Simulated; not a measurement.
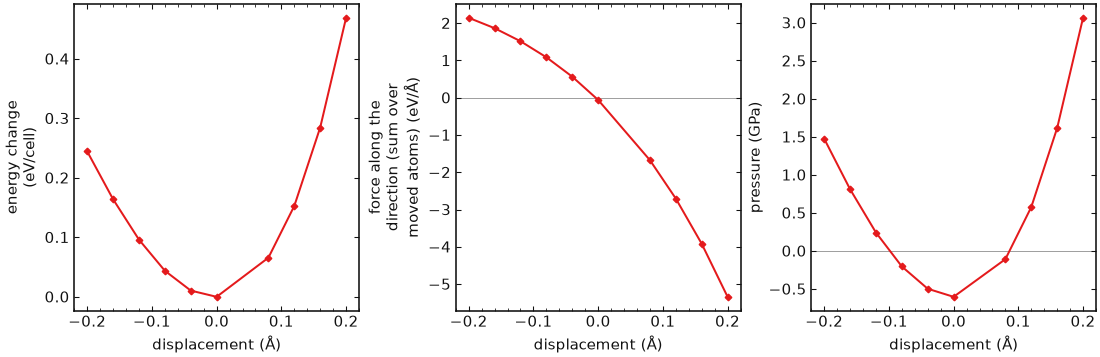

Plotted: energy change, force along the direction (sum over moved atoms) and pressure against displacement for AlN, space group P6_3mc (No. 186).

Starting cell:
```yaml
crystal:
  lattice:
    - [3.11100, 0.00000, 0.00000]
    - [-1.55550, 2.69421, 0.00000]
    - [0.00000, 0.00000, 4.97800]
  atoms:
    - { symbol: Al, position: [0.33333, 0.66667, 0.00000] }
    - { symbol: Al, position: [0.66667, 0.33333, 0.50000] }
    - { symbol: N, position: [0.33333, 0.66667, 0.38500] }
    - { symbol: N, position: [0.66667, 0.33333, 0.88500] }
```

Computed with an electronic-structure code: one atom of a crystal moved along a line, all else fixed, by plane-wave density functional theory with PAW datasets, free energies less that of the undisturbed cell, pressure positive in compression; scalar-relativistic. Level: r2SCAN, no spin polarisation.

wave cutoff 500 eV; k mesh 12×12×6; occupations Gaussian; smearing width 0.05 eV; k shift (0, 0, 0) (mesh steps); start as given; moved atom 3; direction (−0.8251, −0.4764, 0.3037) (Cartesian unit vector).

**Does the undistorted structure sit at the bottom of the curve?**

Yes: the energy rises on both sides of the starting structure, which is therefore a minimum along this path.

**How does the force along the direction (sum over moved atoms) vary with displacement?**

It falls from 2.14 eV/Å at displacement −0.20 Å to −5.34 eV/Å at 0.20 Å, and changes sign near 0.00 Å.

Note: reference crystal is not relaxed.

Timing: 10 of the runs behind this (r2SCAN single point; inputs of 4 atoms) needed 5.2 to 12 s of wall time each (median 7.2 s), on 1 to 2 threads of Intel Xeon Platinum 8259CL (Skylake/Cascade Lake) or virtual AMD Turin (Zen 5). Launch command of the longest: `dft run input.yaml --threads 2 --pin off --max-ram 5120MiB --backend cpu --events-out ev --progress --plain --runs-dir out`. The hosts were shared, and the program was a development build.
